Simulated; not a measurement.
Geometry relaxation of C (part 1 of 3)

C (Fmmm, 2 atoms in the cell), computed with DFT PBE, scalar-relativistic, plane waves, PAW, no spin polarisation.

The structure derives from an entry of the Crystallography Open Database. Figures and captions count atoms from 1; the log counts them from 0 in places.

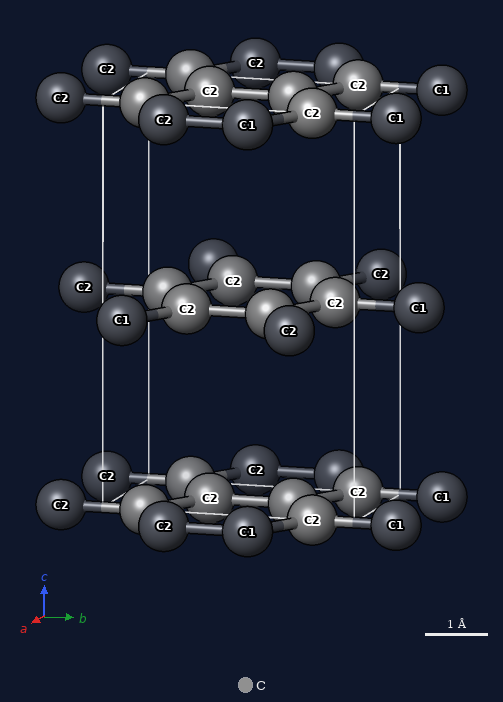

Fig. 1: The structure as given in the input (ball-and-stick view of the cell 4 times as large as that of the calculation, set on its symmetry axes, seen slightly off an axis; neighbours outside the cell are drawn fainter; atoms are numbered from 1 in the order of the input). An atom can appear more than once, as a periodic image. Near neighbours in the periodic cell (some may lie outside the picture): C has 3 C at 1.42 Å.

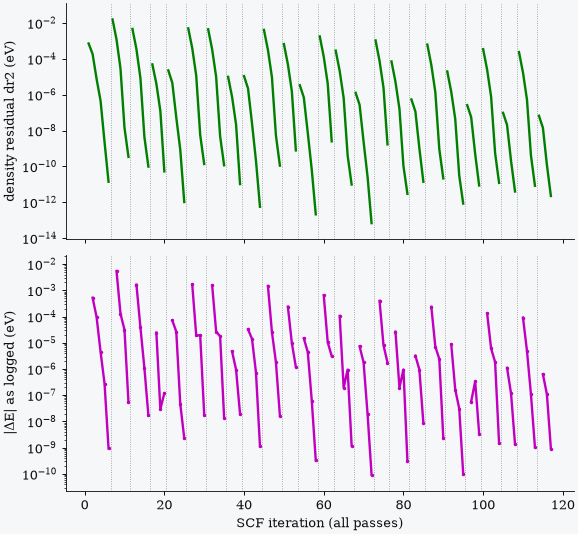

Fig. 2: Convergence of the self-consistent field: density residual dr2 and size of the energy change against the SCF iteration. The dotted lines part the SCF passes of the relaxation: geometry steps, rejected trials and re-solves on a re-selected basis. The 25 passes take 4 to 6 iterations each, 117 in all.

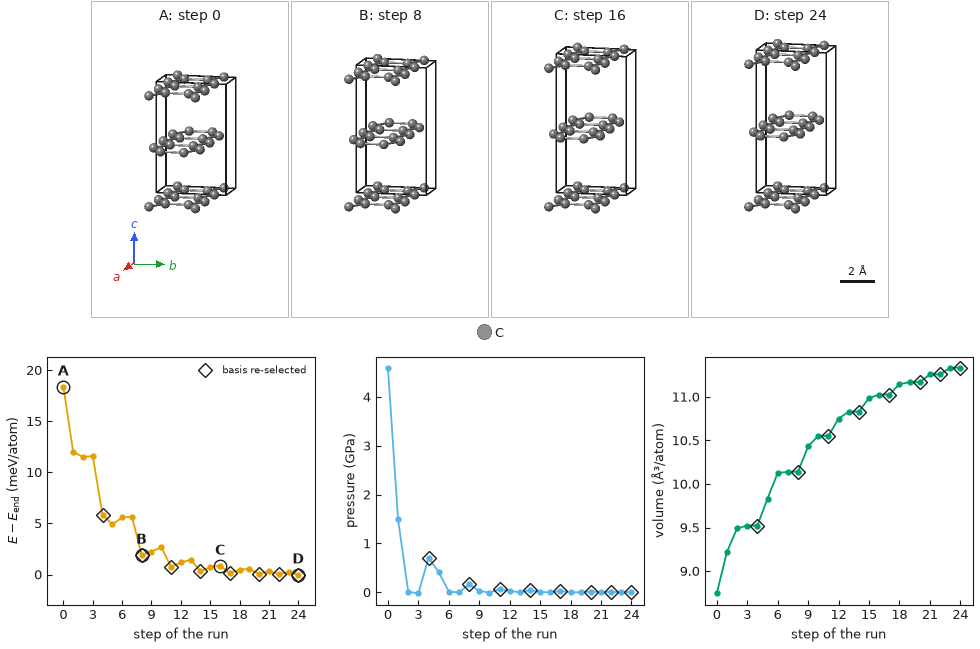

Fig. 3: Frames of the relaxation (ball-and-stick view of the cell 4 times as large as that of the calculation, set on its symmetry axes, repeated 3 × 1 × 1, seen slightly off an axis) above the curves, on which the letters mark them (the first geometry is step 0 here and step 1 in the log).

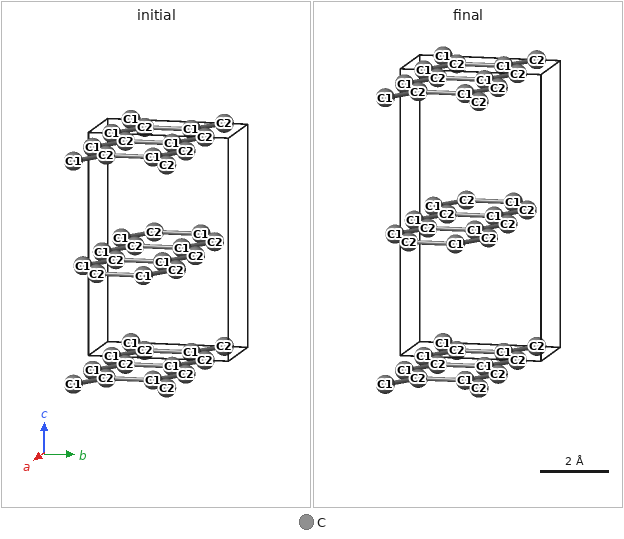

Fig. 4: Before (left) and after (right) the relaxation, at one scale (ball-and-stick view of the cell 4 times as large as that of the calculation, set on its symmetry axes, repeated 3 × 1 × 1, seen slightly off an axis). The atoms keep their places relative to the cell (all moves are under 0.005 Å). The volume changes by +29.6 %, with a 2.456 → 2.466 Å (+0.4 %), b 4.254 → 4.272 Å (+0.4 %), c 6.696 → 8.605 Å (+28.5 %). Distances before and after: C1–C2 1.418 → 1.424 Å. The space group stays Fmmm (No. 69). Over 16 geometry steps the energy falls by 18.1 meV per atom. Largest force component: 0.031 eV/Å at the start, under 0.0001 eV/Å at the end. The pressure goes from 4.60 to 0.01 GPa. The basis was re-selected 7 times at an unchanged geometry, which shifts the energy a little without any move. The energy change given includes the shifts at the re-selections in mid-walk, which come without any move. A last SCF at the same geometry on a re-selected plane-wave basis shifts the energy by −0.2 meV per atom. (Atoms are counted from 1 in the order of the input.)

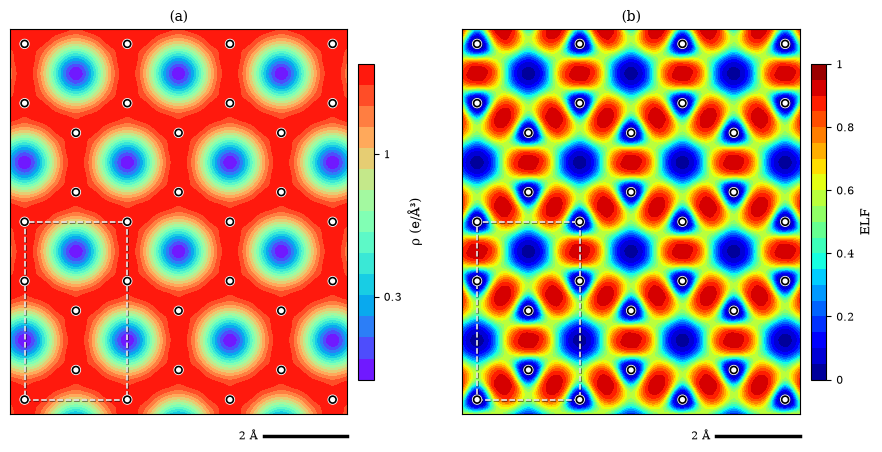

Fig. 5: (a) valence electron density; (b) ELF on the (001) plane of the conventional cell. Circles mark the nuclei in the plane (C). Atoms in the plane: C. C–C (1.42 Å): ρ at the midpoint is about 2 e/Å³; the ELF peaks at about 0.95 between the atoms, which marks a shared electron pair. Away from the nuclei the density in this plane falls to 0.15 e/Å³ at its lowest. In a PAW calculation such maps are meaningful between the atoms, not at the nuclei.

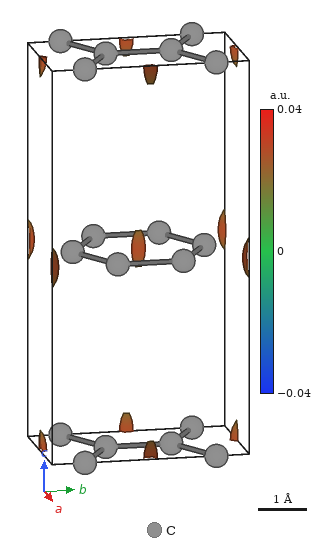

Fig. 6: Non-covalent interaction (NCI) plot: the surface where the reduced density gradient is 0.4, for densities under 0.05 a.u., coloured by sign(λ₂)ρ; seen slightly off an axis. The outline is the cell set on symmetry axes.

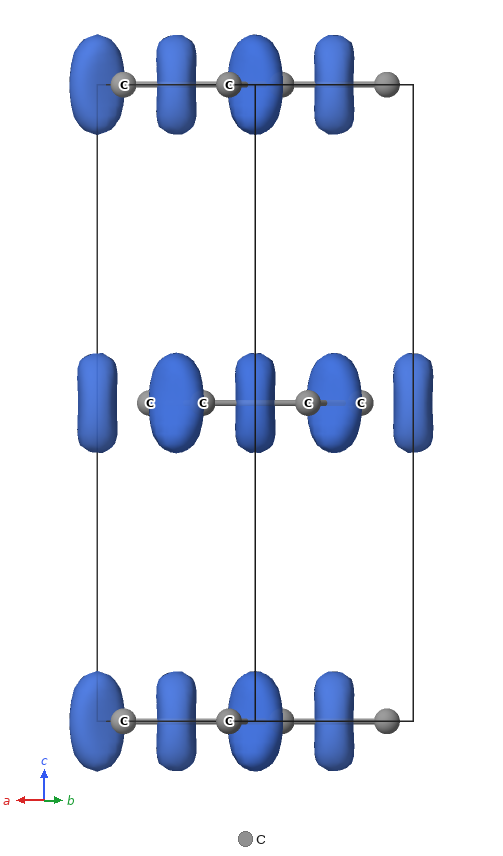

Fig. 7: Isosurface of the electron localisation function at 0.8 (blue), seen along [110]. Core shells and regions of very low density are left out. Sticks mark near contacts. The outline is the cell set on symmetry axes. Values along some short contacts: C–C (1.42 Å): the ELF peaks at about 0.95 between the atoms (localised, shared-pair bonding).

The input and output of the run follow.

### Input
```yaml
crystal:
  lattice:
    - [0.0, 2.127, 3.348]
    - [1.228, 0.0, 3.348]
    - [1.228, 2.127, 0.0]
  atoms:
    - { symbol: C, position: [0.16667, 0.83333, 0.16667] }
    - { symbol: C, position: [0.83333, 0.16667, 0.83333] }
basis:
  ecutwfc: 420
kpoints:
  mp_grid: { grid: [14, 14, 14] }
hamiltonian:
  xc: pbe
scf:
  occupations: { method: gaussian, width: 0.02 }
output:
  forces: true
  stress: true
  eigenvalues: true
  write_density: true
  write_potential: true
  elf: true
  volumetric_format: npy
relax:
  adjacent_minimum: "off"
  f_tol: 0.005
  max_steps: 80
  cell: { stress_tol: 0.05 }
```

Command:
```bash
dft run input.yaml --threads 2 --pin off --max-ram 5120MiB --backend cpu --events-out ev --progress --plain --runs-dir out
```

### Output
```
Engine: dft, x86_64-unknown-linux-gnu
Pseudopotentials: kind: paw
Pseudopotential: C, paw, valence charge 4, recommended cutoff 420 eV (normal), C.paw
Functional definition: PBE
  parameter kappa = 0.804
  parameter beta = 0.06672455060314922
  exchange = pbe_x(kappa = kappa, mu = beta*pi^2/3)
  correlation = pbe_c(beta = beta)
Crystal: 2 atoms, lattice volume = 17.490 Å³
Basis set: ecut = 420 eV, 333 PW (Γ), exchange–correlation on 54×48×36 points (8 copies of the dense FFT grid, shifted against one another)
Bands: 8, of which v1, the nominal top of the filled ones, is band 4 counted from 1 (3 counted from 0)
Symmetry: 8 space group operations
Space group: Fmmm (ITA 69), of the structure as read, at distance tolerance 2.6e-5 Å
k-points: 428 of 2744
Non-local potential: C, projectors of the file, l = 0: 2, l = 1: 2, l = 2: 1
PAW form: soft (Blöchl's): semilocal exchange-correlation on the pseudo side does not see the compensation charge
PAW one-centre angular grid: C, 110 points (default); XC on 64 Gauss nodes
Initial density: superposition of atomic densities (neutral atoms: chi_scale 0, normalization atom), corrected by the library's trained network
Initial wavefunctions: pseudopotential atomic-orbital guess
Functional: x = pbe(κ = 0.804, μ = 0.2195149727645171), c = pbe(β = 0.06672455060314922)
SCF iter   1: F=—  HF=-501.851109 eV  |F-HF|=—  |Δ(HF+E_count)|=         —  Δρ=2.27e-3  dr2=7.19e-4  ethr=1.77e-3  ⟨swp⟩=4.9  Hψ=23049  notcnv=0
preconditioner: auto → none  [insulator: Δε(μ)=0.359 eV  Ē_g=18.538 eV  σ=0.020 eV  W_gap=1.00  n_scr=2 (ndim 8)  ℏωp=25.1 eV  f_vac=0.005  D(μ)=0.00/eV (n_scr^D=0)  ε∞_Penn≈2.8]
SCF iter   2: F=—  HF=-501.851632 eV  |F-HF|=—  |Δ(HF+E_count)|=   5.24e-4  Δρ=1.18e-3  dr2=1.86e-4  ethr=8.99e-6  ⟨swp⟩=2.9  Hψ=10132  notcnv=0
SCF iter   3: F=—  HF=-501.851728 eV  |F-HF|=—  |Δ(HF+E_count)|=   9.60e-5  Δρ=2.49e-4  dr2=7.62e-6  ethr=2.33e-6  ⟨swp⟩=2.0  Hψ=6431  notcnv=0
SCF iter   4: F=—  HF=-501.851733 eV  |F-HF|=—  |Δ(HF+E_count)|=   4.51e-6  Δρ=8.05e-5  dr2=4.55e-7  ethr=9.52e-8  ⟨swp⟩=2.2  Hψ=5025  notcnv=0
iter 5 did not close the SCF: its close was put off for the readings that it lacked (scf_convergence_deferred on its scf_iter line)
SCF iter   5: F=-501.851733 eV  HF=-501.851733 eV  |F-HF|=5.10e-10  |Δ(HF+E_count)|=   2.77e-7  Δρ=4.83e-6  dr2=2.24e-9  ethr=5.69e-9  ⟨swp⟩=2.3  Hψ=4910  notcnv=0
SCF iter   6: F=-501.851733 eV  HF=-501.851733 eV  |F-HF|=4.28e-11  |Δ(HF+E_count)|=  9.36e-10  Δρ=4.69e-7  dr2=1.40e-11  ethr=2.80e-11  ⟨swp⟩=5.3  Hψ=16668  notcnv=0
SCF 1 converged in 6 iterations: F = -501.851733 eV  dr2 = 1.40e-11
  greatest PAW one-centre occupation: 0.675 electrons in one spin orbital (limit 2), on the C atom at site 1 (counted from 0), in its partial waves of l = 0
relax step   1: F+E_penalty+E_count = -501.85173315 eV  Δ(F+E_penalty+E_count) = +0.000e0 eV  max|allowed force component| = 3.143e-2 eV/Å  Δτ_max = 0.0000 Å  P = +4.596 GPa  Ω = 17.490 Å³  (6 SCF iters, accepted)
Crystal: 2 atoms, lattice volume = 18.438 Å³
Basis set: ecut = 420 eV, 345 PW (Γ), exchange–correlation on 54×48×36 points (8 copies of the dense FFT grid, shifted against one another)
Initial density: handed on by an earlier stage of this run
Initial wavefunctions: those handed on with the density
iter 1 solved again at ethr=2.02e-4 eV; its pass at ethr=3.10e-3 eV (dr2=1.62e-2 eV) is discarded
SCF iter   1: F=—  HF=-501.870135 eV  |F-HF|=—  |Δ(HF+E_count)|=         —  Δρ=7.69e-3  dr2=1.59e-2  ethr=2.02e-4  ⟨swp⟩=1.0  Hψ=33965  notcnv=0
preconditioner: auto → none  [insulator: Δε(μ)=0.533 eV  Ē_g=18.256 eV  σ=0.020 eV  W_gap=1.00  n_scr=2 (ndim 8)  ℏωp=24.5 eV  f_vac=0.070  D(μ)=0.00/eV (n_scr^D=0)  ε∞_Penn≈2.8]
SCF iter   2: F=—  HF=-501.864643 eV  |F-HF|=—  |Δ(HF+E_count)|=   5.49e-3  Δρ=2.41e-3  dr2=1.21e-3  ethr=1.98e-4  ⟨swp⟩=3.0  Hψ=6659  notcnv=0
SCF iter   3: F=—  HF=-501.864515 eV  |F-HF|=—  |Δ(HF+E_count)|=   1.28e-4  Δρ=6.42e-4  dr2=2.86e-5  ethr=1.52e-5  ⟨swp⟩=2.8  Hψ=6772  notcnv=0
SCF iter   4: F=—  HF=-501.864547 eV  |F-HF|=—  |Δ(HF+E_count)|=   3.16e-5  Δρ=1.38e-5  dr2=1.44e-8  ethr=2.50e-9  ⟨swp⟩=8.4  Hψ=24916  notcnv=0
SCF iter   5: F=-501.864547 eV  HF=-501.864547 eV  |F-HF|=1.66e-9  |Δ(HF+E_count)|=   5.42e-8  Δρ=2.09e-6  dr2=3.42e-10  ethr=1.80e-10  ⟨swp⟩=5.6  Hψ=16681  notcnv=0
SCF 2 converged in 5 iterations: F = -501.864547 eV  dr2 = 3.42e-10
[... from here on the iterations of each SCF are left out, up to the last one ...]
relax step   2: F+E_penalty+E_count = -501.86454659 eV  Δ(F+E_penalty+E_count) = -1.281e-2 eV  max|allowed force component| = 6.052e-3 eV/Å  Δτ_max = 0.0002 Å  P = +1.493 GPa  Ω = 18.438 Å³  energy of the carried Pulay correction = -3.139e-3 eV  (5 SCF iters, dr2 threshold 2.00e-7 eV, accepted)
Crystal: 2 atoms, lattice volume = 18.980 Å³
Basis set: ecut = 420 eV, 355 PW (Γ), exchange–correlation on 54×48×36 points (8 copies of the dense FFT grid, shifted against one another)
preconditioner: auto → none  [insulator: Δε(μ)=0.628 eV  Ē_g=18.178 eV  σ=0.020 eV  W_gap=1.00  n_scr=2 (ndim 8)  ℏωp=24.1 eV  f_vac=0.088  D(μ)=0.00/eV (n_scr^D=0)  ε∞_Penn≈2.8]
SCF 3 converged in 5 iterations: F = -501.865503 eV  dr2 = 9.81e-11
relax step   3: F+E_penalty+E_count = -501.86550295 eV  Δ(F+E_penalty+E_count) = -9.564e-4 eV  max|allowed force component| = 2.475e-3 eV/Å  Δτ_max = 0.0000 Å  P = +0.010 GPa  Ω = 18.980 Å³  energy of the carried Pulay correction = -4.863e-3 eV  (5 SCF iters, dr2 threshold 2.00e-7 eV, accepted)
Crystal: 2 atoms, lattice volume = 19.044 Å³
Basis set: ecut = 420 eV, 367 PW (Γ), exchange–correlation on 54×48×36 points (8 copies of the dense FFT grid, shifted against one another)
preconditioner: auto → none  [insulator: Δε(μ)=0.645 eV  Ē_g=18.199 eV  σ=0.020 eV  W_gap=1.00  n_scr=2 (ndim 8)  ℏωp=24.1 eV  f_vac=0.073  D(μ)=0.00/eV (n_scr^D=0)  ε∞_Penn≈2.7]
SCF 4 converged in 4 iterations: F = -501.865340 eV  dr2 = 5.29e-11
relax step   4: F+E_penalty+E_count = -501.86534033 eV  Δ(F+E_penalty+E_count) = +1.626e-4 eV  max|allowed force component| = 1.600e-3 eV/Å  Δτ_max = 0.0000 Å  P = -0.019 GPa  Ω = 19.044 Å³  energy of the carried Pulay correction = -5.061e-3 eV  (4 SCF iters, dr2 threshold 7.07e-8 eV, accepted)
Basis set: ecut = 420 eV, 367 PW (Γ), exchange–correlation on 60×54×36 points (8 copies of the dense FFT grid, shifted against one another)
Initial wavefunctions: pseudopotential atomic-orbital guess (no wavefunctions were taken with the density)
preconditioner: auto → none  [insulator: Δε(μ)=0.645 eV  Ē_g=18.200 eV  σ=0.020 eV  W_gap=1.00  n_scr=2 (ndim 8)  ℏωp=24.1 eV  f_vac=0.070  D(μ)=0.00/eV (n_scr^D=0)  ε∞_Penn≈2.7]
SCF 5 converged in 5 iterations: F = -501.876805 eV  dr2 = 1.04e-12
```
